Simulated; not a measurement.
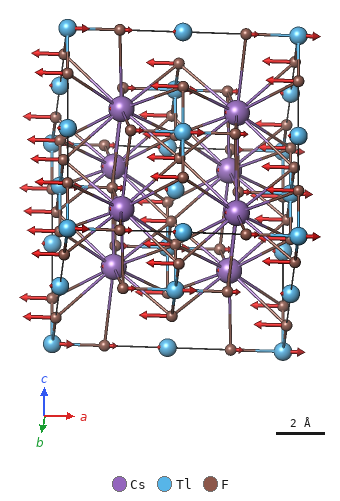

One vibrational mode of solid CsTlF3 at the zone centre. The red arrows are the displacements of the atoms (eigenvector over the root of the mass), of arbitrary overall length and sign. A ball-and-stick model of the conventional cell (4 times the calculation's cell), seen from a free direction. Lengths and directions refer to the drawn axes.

All numbers below come from an electronic-structure code, DFT PBE, scalar-relativistic, plane waves, PAW. (plane-wave cutoff 420 eV; k-point mesh 6 × 6 × 6; occupations gaussian; smearing width 0.05 eV; no spin polarisation)

Frequencies are those without the non-analytic (LO–TO) term.

**Describe the mode and give its frequency.**

This is the T₁u mode (triply degenerate; one member of the set is drawn) at 16.6 meV, optical level 6 of 10, counted from below (1 lower level is imaginary, so the structure is unstable), infrared-active by symmetry. All motion is along a; the kinetic energy is shared as F 56 %, Tl 43 %, Cs 1 %.

The PBE phonon run behind this took 88 s (wall time) on 2 threads of Intel Xeon Platinum 8375C (Ice Lake), with a peak memory of 0.99 GiB. Launch command: `dft run input.yaml --threads 2 --pin off --max-ram 5120MiB --backend cpu --events-out ev --progress --plain --runs-dir out`. The host was shared, and the program was a development build.
